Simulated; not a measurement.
**Geometry relaxation, with input and output: Al (part 2 of 2)**

The same run, continued: Al (defect cell, 28 atoms in the cell); DFT PBE, scalar-relativistic, plane waves, PAW, no spin polarisation; cutoff 420 eV, 4×4×4 k-mesh, Gaussian smearing of 0.1 eV. The structure derives from a Materials Project entry. It belongs to a series of runs on one base structure; here: Al interstitial, charge +0, atoms relaxed at the host's cell.

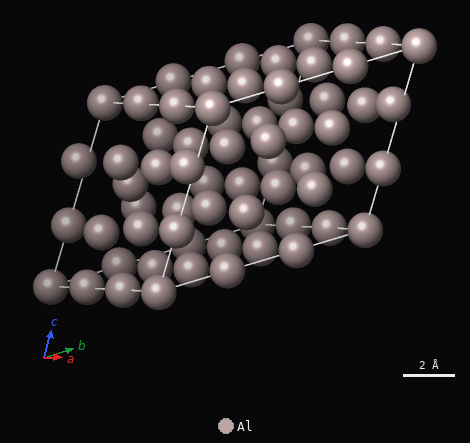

*The geometry at step 3 of the log (spheres-only view of the cell of the calculation, seen at an oblique angle).*

Output, continued:
```
  k-point 1: bands = ["-2.8985", "-1.4107", "-0.4734", "-0.4729", "-0.3385", "0.0251", "0.0259", "0.1373", "0.5409", "0.5417", "0.6585", "1.5530", "1.9888", "1.9898", "2.1140", "2.9510", "2.9516", "3.0818", "4.6917", "4.8278", "4.8291", "4.9394", "4.9398", "5.0097", "5.2300", "5.2309", "5.4255", "5.7913", "5.9517", "6.1578", "6.1589", "6.3648", "6.3653", "6.4429", "6.7945", "6.7952", "6.8847", "7.0914", "7.0918", "7.4252", "7.6801", "7.6803", "7.9597", "8.3687", "8.3688", "8.6740", "9.3301", "9.3306", "9.3688", "9.3698", "9.3777", "9.6026", "9.6311", "9.6312", "9.7911", "10.3009", "10.3018", "10.3304", "10.6642", "10.6646", "10.8838", "11.4904", "11.7197", "11.7206", "12.0318", "12.6243", "12.6248", "12.8645", "13.2612", "13.2889"]
  k-point 2: bands = ["-2.3508", "-2.3239", "-0.4640", "-0.4636", "-0.3398", "-0.3372", "-0.3153", "-0.2345", "1.5196", "1.5414", "1.5418", "1.5780", "1.5798", "1.8455", "3.4196", "3.4402", "3.4410", "3.5096", "3.5103", "3.5544", "3.6103", "3.6870", "5.1389", "5.2214", "5.2225", "5.2411", "5.3813", "5.3817", "5.4191", "5.4209", "5.4887", "5.7084", "5.7261", "5.7269", "7.0486", "7.0491", "7.3833", "7.3838", "7.5316", "7.5413", "8.8742", "9.0348", "9.0350", "9.0779", "9.0780", "9.1420", "9.2685", "9.2697", "9.3420", "9.3445", "9.7746", "9.8461", "10.8279", "10.8401", "10.8408", "10.8745", "10.8763", "11.0559", "11.0607", "11.0733", "11.0776", "11.1309", "11.2371", "11.2709", "11.3259", "11.3270", "11.4960", "11.6088", "11.8002", "11.8014"]
  k-point 35: bands = ["-2.3502", "-2.3246", "-0.4640", "-0.4634", "-0.3413", "-0.3372", "-0.3139", "-0.2346", "1.5193", "1.5410", "1.5417", "1.5779", "1.5802", "1.8461", "3.4178", "3.4402", "3.4423", "3.5094", "3.5102", "3.5546", "3.6102", "3.6874", "5.1402", "5.2217", "5.2230", "5.2397", "5.3821", "5.3827", "5.4175", "5.4197", "5.4890", "5.7085", "5.7261", "5.7269", "7.0492", "7.0496", "7.3827", "7.3833", "7.5321", "7.5409", "8.8745", "9.0349", "9.0352", "9.0777", "9.0779", "9.1408", "9.2689", "9.2706", "9.3418", "9.3444", "9.7746", "9.8462", "10.8272", "10.8402", "10.8408", "10.8742", "10.8763", "11.0564", "11.0636", "11.0706", "11.0772", "11.1310", "11.2369", "11.2724", "11.3257", "11.3274", "11.4955", "11.6073", "11.8003", "11.8016"]
--- Relaxed structure (6 steps of the walk, 6 accepted, 0 SCFs on fresh bases) ---
  F+E_penalty+E_count = -15046.66340529 eV   max|allowed force component| = 7.737e-4 eV/Å
  atoms:
    - { symbol: Al, position: [0.0033317053180577094, 0.6676253112833346, 0.6626767028467497] }
    - { symbol: Al, position: [-0.035653928741892105, 0.3693576126292999, 0.7004350154264192] }
    - { symbol: Al, position: [-0.0002566027486419764, 0.6670326966112057, 0.3325791721037271] }
    - { symbol: Al, position: [-0.03309786749965621, -0.032152596482848905, 0.6978770861352215] }
    - { symbol: Al, position: [-0.028899687429868592, 0.3625941484546832, 0.3031498233446711] }
    - { symbol: Al, position: [0.0015809124217315285, 0.6663800582579744, 0.0004446955743090397] }
    - { symbol: Al, position: [-0.0006512686141349477, 0.00023686737175515615, 0.332148153419938] }
    - { symbol: Al, position: [0.002193462896776438, 0.3312776003305712, 0.0009317680494290437] }
    - { symbol: Al, position: [0.0005218140209022267, 0.0013890785932949095, -0.0032710289746035724] }
    - { symbol: Al, position: [0.3327522905974757, 0.668008001133854, 0.6656069949945908] }
    - { symbol: Al, position: [0.33229991146341625, 0.33317192979437366, 0.665205547050103] }
    - { symbol: Al, position: [0.331323598984115, 0.6675896942252505, 0.3346801426224034] }
    - { symbol: Al, position: [0.36884828521702023, -0.0351149144291486, 0.7008828715525286] }
    - { symbol: Al, position: [0.3644437953288458, 0.3654490969592219, 0.30030048527256914] }
    - { symbol: Al, position: [0.329598858223337, 0.6663316290344479, 0.0005006616044584411] }
    - { symbol: Al, position: [0.36206062659394744, -0.028325525129390544, 0.30271776469274525] }
    - { symbol: Al, position: [0.3334475759622425, 0.3343327944339908, -0.0021632739379785215] }
    - { symbol: Al, position: [0.3302616482637224, 0.003223536137785307, 0.0009483430774084281] }
    - { symbol: Al, position: [0.6664109302053761, 0.6670676626033353, 0.6618822257029829] }
    - { symbol: Al, position: [0.666885506018193, 0.3337162480897814, 0.6656770369741735] }
    - { symbol: Al, position: [0.6663965658908639, 0.6670803901046507, 0.33399899536978106] }
    - { symbol: Al, position: [0.6669091588781481, 0.004261197879192824, 0.6625637904152404] }
    - { symbol: Al, position: [0.6668125131078904, 0.33224252330065884, 0.3345906154185062] }
    - { symbol: Al, position: [0.6664154358577665, 0.6673892134011383, -0.0019932250752116576] }
    - { symbol: Al, position: [0.6659209445002975, 0.0006921395910127748, 0.3326664009486967] }
    - { symbol: Al, position: [0.6655739013916513, 0.33053386352058395, 0.0004263164310417955] }
    - { symbol: Al, position: [0.6656508752639244, 0.002497063209423911, 0.0003616505929908919] }
    - { symbol: Al, position: [0.16603948342849217, 0.16589650619056726, 0.5079508593671085] }
```

Trajectory as extended XYZ (Å, eV, eV/Å), 3 of the 6 frames kept, from step=1 to step=6:
```
28
Lattice="-6.0624 6.0624 0.0000 0.0000 6.0624 -6.0624 -6.0624 0.0000 -6.0624" Properties=species:S:1:pos:R:3:forces:R:3 step=1 energy=-15038.43303
Al   -4.0416    4.0416   -8.0832   -0.0104  -0.0417   0.0314
Al   -4.0489    2.0816   -6.1173    0.1107  -0.3005  -5.0640
Al   -2.0208    4.0416   -6.0624    0.2544   0.1815  -0.2599
Al   -3.9759   -0.0729   -3.9611   -0.0185  -3.8888  -0.2752
Al   -2.0205    2.0136   -4.0900    5.7283  -0.3188  -0.0128
Al    0.0000    4.0416   -4.0416    0.0238  -0.0218   0.0039
Al   -2.0208    0.0000   -2.0208    0.1312   0.0226   0.2103
Al    0.0000    2.0208   -2.0208   -0.0842   0.0087  -0.0910
Al    0.0000    0.0000    0.0000    0.0213  -0.0894  -0.0188
Al   -6.0624    6.0624   -8.0832   -0.1685  -0.1968   0.1658
Al   -6.0624    4.0416   -6.0624   -0.0490   0.1242   0.0550
Al   -4.0416    6.0624   -6.0624   -0.0093   0.0429  -0.0232
Al   -6.0341    1.9799   -4.0271   -9.7250  -0.4038  -0.2732
Al   -3.8693    4.0058   -4.0133    0.4756   9.9615  -0.1692
Al   -2.0208    6.0624   -4.0416    0.0957   0.1022   0.0063
Al   -4.1437    2.0660   -2.1129    0.2073  -0.3371  11.0635
Al   -2.0208    4.0416   -2.0208    0.2542   0.0399   0.2769
Al   -2.0208    2.0208    0.0000   -0.0858   0.0062  -0.0759
Al   -8.0832    8.0832   -8.0832    0.0199   0.0031  -0.0627
Al   -8.0832    6.0624   -6.0624    0.0190  -0.0789  -0.1288
Al   -6.0624    8.0832   -6.0624    0.0441   0.0070  -0.0272
Al   -8.0832    4.0416   -4.0416    0.1744  -0.1722   0.0001
Al   -6.0624    6.0624   -4.0416    0.1303  -0.1118   0.0099
Al   -4.0416    8.0832   -4.0416    0.0009   0.0062   0.0022
Al   -6.0624    4.0416   -2.0208   -0.1674   0.2247   0.0158
Al   -4.0416    6.0624   -2.0208   -0.0137   0.0024  -0.0056
Al   -4.0416    4.0416    0.0000   -0.0023  -0.0260  -0.0183
Al   -4.1034    2.0934   -4.0115    2.6430  -4.7459  -5.3352
28
Lattice="-6.0624 6.0624 0.0000 0.0000 6.0624 -6.0624 -6.0624 0.0000 -6.0624" Properties=species:S:1:pos:R:3:forces:R:3 step=3 energy=-15046.46477
Al   -4.0416    4.0483   -8.0769    0.0055   0.0471   0.0434
Al   -4.0387    2.0406   -6.4268    0.0080  -0.0681  -0.5832
Al   -2.0059    4.0507   -6.0758    0.0127   0.0322   0.0101
Al   -4.0054   -0.3461   -4.0083   -0.0036  -0.4552  -0.0714
Al   -1.7172    2.0206   -4.0522    0.6705  -0.0674   0.0044
Al   -0.0031    4.0521   -4.0425   -0.0520   0.0047  -0.0058
Al   -2.0173    0.0110   -2.0187    0.0281  -0.0514  -0.0087
Al   -0.0270    2.0183   -2.0329    0.0469  -0.0018   0.0791
Al    0.0219    0.0112    0.0119   -0.0285   0.0271   0.0044
Al   -6.0636    6.0487   -8.0751   -0.0117   0.0089   0.0192
Al   -6.0392    4.0284   -6.0358   -0.0168  -0.0172  -0.0526
Al   -4.0407    6.0648   -6.0769    0.0116  -0.0437  -0.0003
Al   -6.4061    2.0123   -4.0194   -1.0378  -0.0259  -0.0863
Al   -3.9697    4.3539   -4.0169   -0.0147   1.0647  -0.0533
Al   -2.0043    6.0737   -4.0441    0.0040  -0.1080  -0.0105
Al   -4.0774    2.0457   -1.7423    0.0858  -0.0574   1.1364
Al   -2.0080    4.0355   -2.0073    0.0249   0.0785   0.0108
Al   -2.0385    2.0230   -0.0357    0.1195  -0.0052   0.0913
Al   -8.0747    8.0847   -8.0700    0.0594  -0.0060   0.0255
Al   -8.0834    6.0611   -6.0608    0.0319  -0.0042   0.0196
Al   -6.0683    8.0830   -6.0612   -0.0085  -0.0014  -0.0543
Al   -8.0528    4.0323   -4.0457   -0.0563   0.1110  -0.0006
Al   -6.0376    6.0274   -4.0424   -0.1324   0.1221  -0.0149
Al   -4.0420    8.0850   -4.0422    0.0005   0.0043   0.0065
Al   -6.0561    4.0524   -2.0333   -0.0245   0.0028   0.0882
Al   -4.0438    6.0599   -2.0068    0.0322  -0.0656  -0.0152
Al   -4.0384    4.0562    0.0001   -0.0143  -0.0285  -0.0709
Al   -4.0908    2.0313   -4.0691    0.2595  -0.4965  -0.5107
28
Lattice="-6.0624 6.0624 0.0000 0.0000 6.0624 -6.0624 -6.0624 0.0000 -6.0624" Properties=species:S:1:pos:R:3:forces:R:3 step=6 energy=-15046.66340
Al   -4.0376    4.0676   -8.0649   -0.0001   0.0004   0.0001
Al   -4.0302    2.0231   -6.4855    0.0001   0.0000  -0.0001
Al   -2.0147    4.0423   -6.0601    0.0000  -0.0002   0.0000
Al   -4.0302   -0.3956   -4.0359    0.0001  -0.0002  -0.0002
Al   -1.6626    2.0230   -4.0360    0.0005   0.0002   0.0000
Al   -0.0123    4.0495   -4.0426    0.0000  -0.0001   0.0000
Al   -2.0097   -0.0025   -2.0151    0.0000   0.0001   0.0002
Al   -0.0189    2.0216   -2.0140   -0.0002   0.0001  -0.0001
Al    0.0167    0.0116    0.0114    0.0001   0.0001   0.0000
Al   -6.0525    6.0670   -8.0849   -0.0001   0.0000   0.0000
Al   -6.0473    4.0344   -6.0526    0.0001   0.0000   0.0000
Al   -4.0376    6.0558   -6.0762   -0.0002  -0.0001   0.0000
Al   -6.4852    2.0232   -4.0362    0.0000  -0.0002   0.0000
Al   -4.0300    4.4249   -4.0361   -0.0001   0.0002   0.0000
Al   -2.0012    6.0378   -4.0426    0.0001  -0.0004   0.0000
Al   -4.0302    2.0232   -1.6635    0.0003  -0.0002   0.0003
Al   -2.0084    4.0484   -2.0138    0.0002  -0.0001   0.0001
Al   -2.0079    2.0217   -0.0253    0.0002   0.0000  -0.0003
Al   -8.0527    8.0841   -8.0567    0.0004   0.0001   0.0008
Al   -8.0786    6.0661   -6.0588   -0.0002   0.0000   0.0001
Al   -6.0648    8.0841   -6.0690   -0.0001   0.0000   0.0004
Al   -8.0598    4.0689   -4.0426    0.0001   0.0004  -0.0001
Al   -6.0709    6.0567   -4.0426   -0.0001   0.0004   0.0000
Al   -4.0280    8.0861   -4.0339   -0.0002  -0.0003  -0.0007
Al   -6.0539    4.0413   -2.0210   -0.0001   0.0003  -0.0001
Al   -4.0376    6.0388   -2.0064   -0.0003  -0.0001   0.0003
Al   -4.0377    4.0506   -0.0173    0.0000   0.0001   0.0000
Al   -4.0860    2.0123   -4.0852   -0.0006  -0.0001  -0.0006
```

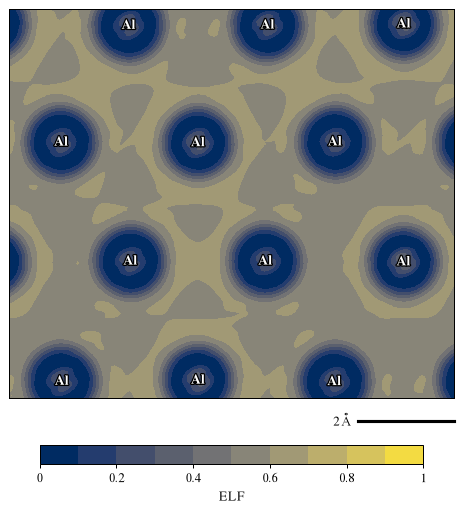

*Electron localisation function on the (100) plane of the calculation cell.*

The section cuts through Al sites. The plotted fields are those of the smooth pseudo-waves, so they aren't physical inside the PAW spheres.

This output came from the following input.

Input:
```yaml
crystal:
  lattice:
    - [-6.062431381, 6.062431381, 0.0]
    - [0.0, 6.062431381, -6.062431381]
    - [-6.062431381, 0.0, -6.062431381]
  atoms:
    - { symbol: Al, position: [0.0, 0.6666666667, 0.6666666667] }
    - { symbol: Al, position: [0.0010926117, 0.3422616068, 0.6667829738] }
    - { symbol: Al, position: [0.0, 0.6666666667, 0.3333333333] }
    - { symbol: Al, position: [-0.0047939605, -0.0072325885, 0.6606139284] }
    - { symbol: Al, position: [-0.0046136768, 0.3367571145, 0.3378962673] }
    - { symbol: Al, position: [0.0, 0.6666666667, 0.0] }
    - { symbol: Al, position: [0.0, 0.0, 0.3333333333] }
    - { symbol: Al, position: [0.0, 0.3333333333, 0.0] }
    - { symbol: Al, position: [0.0, 0.0, 0.0] }
    - { symbol: Al, position: [0.3333333333, 0.6666666667, 0.6666666667] }
    - { symbol: Al, position: [0.3333333333, 0.3333333333, 0.6666666667] }
    - { symbol: Al, position: [0.3333333333, 0.6666666667, 0.3333333333] }
    - { symbol: Al, position: [0.3288204301, -0.0022311818, 0.6664984201] }
    - { symbol: Al, position: [0.3185017329, 0.3422482688, 0.3197424819] }
    - { symbol: Al, position: [0.3333333333, 0.6666666667, 0.0] }
    - { symbol: Al, position: [0.3378817912, 0.0029054112, 0.3456170887] }
    - { symbol: Al, position: [0.3333333333, 0.3333333333, 0.0] }
    - { symbol: Al, position: [0.3333333333, 0.0, 0.0] }
    - { symbol: Al, position: [0.6666666667, 0.6666666667, 0.6666666667] }
    - { symbol: Al, position: [0.6666666667, 0.3333333333, 0.6666666667] }
    - { symbol: Al, position: [0.6666666667, 0.6666666667, 0.3333333333] }
    - { symbol: Al, position: [0.6666666667, 0.0, 0.6666666667] }
    - { symbol: Al, position: [0.6666666667, 0.3333333333, 0.3333333333] }
    - { symbol: Al, position: [0.6666666667, 0.6666666667, 0.0] }
    - { symbol: Al, position: [0.6666666667, 0.0, 0.3333333333] }
    - { symbol: Al, position: [0.6666666667, 0.3333333333, 0.0] }
    - { symbol: Al, position: [0.6666666667, 0.0, 0.0] }
    - { symbol: Al, position: [0.1802315161, 0.165075196, 0.4966244308] }
basis:
  ecutwfc: 420
  xc_grid: 2
kpoints:
  mp_grid: { grid: [4, 4, 4], shift: [0.0, 0.0, 0.0] }
hamiltonian:
  xc: pbe
scf:
  occupations: { method: gaussian, width: 0.1 }
output:
  forces: true
  stress: false
  eigenvalues: true
  write_density: true
  write_potential: true
  elf: true
  volumetric_format: npy
relax:
  adjacent_minimum: "off"
  f_tol: 0.025
  max_steps: 45
```

Launch command:
```bash
dft run input.yaml --threads 4 --pin off --max-ram 8192MiB --backend cpu --events-out ev --progress --plain --runs-dir out
```

Key numbers:

```csv
quantity,value
outcome,converged
electrons treated,84
free energy,−15046.6634 eV
Fermi energy,8.318 eV
gap on the k-point mesh,none (metallic)
final volume,445.63 Å³
largest force (length of the vector) at the end,0.001 eV/Å
hardware,"4 threads of Arm Neoverse V1, 112 GiB of memory available, shared host"
wall time,3.9 min (CPU time 15 min)
peak memory,1.5 GiB
```
